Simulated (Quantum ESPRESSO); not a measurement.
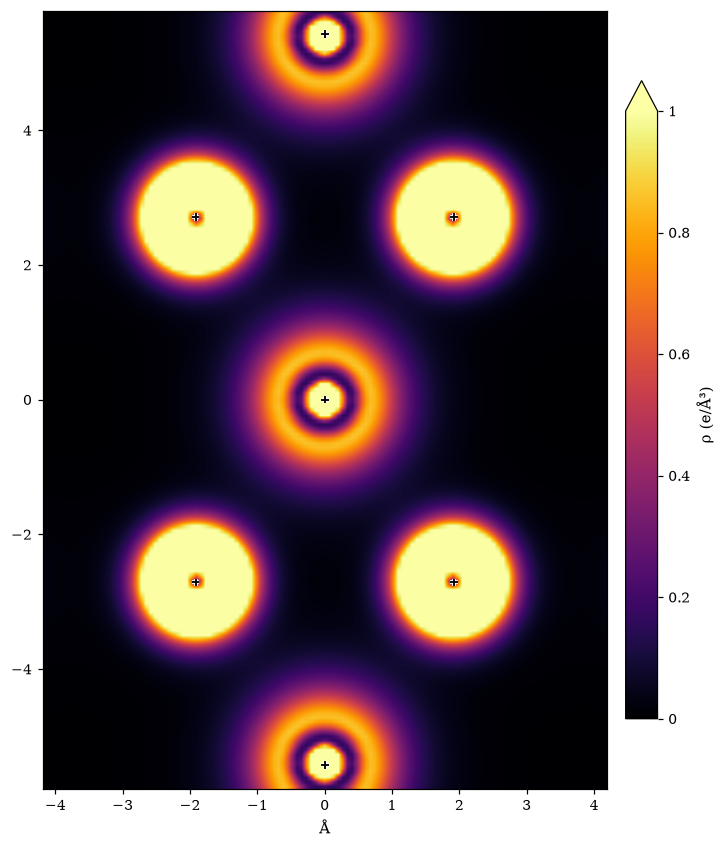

The valence electron density on a plane through atoms (crosses mark nuclei in the plane).

The calculation used Kohn-Sham DFT of a periodic cell, PBE, SSSP 1.3 efficiency PBE in Quantum ESPRESSO 7.5.

Candidates:
A. BN, a = 2.55 Å, b = 2.55 Å, c = 4.23 Å, α = 90.00°, β = 90.00°, γ = 120.00°. Space group P6₃mc; a cell that goes back to a database of computed crystals (as listed there, or changed since), not necessarily the ambient phase.
B. K2Se, a = 7.68 Å, b = 7.68 Å, c = 7.68 Å, α = 90.00°, β = 90.00°, γ = 90.00°. Space group Fm-3m.
C. YC2, a = 3.68 Å, b = 3.68 Å, c = 6.19 Å, α = 90.00°, β = 90.00°, γ = 90.00°. Space group I4/mmm.

Q: Which system is this?

A: Candidate B: K2Se on the (101) plane of the conventional cell, which holds Se and K. K–Se (3.32 Å): ρ at the midpoint is about 0.1 e/Å³, with its minimum of 0.09 e/Å³ about 1.5 Å from K.

Cost: 3 timed runs behind this (PBE single point; inputs of 3 to 4 atoms) needed 20 to 87 s of wall time each, on one thread of Arm Neoverse V1. The hosts were shared with other jobs, which can slow a run.
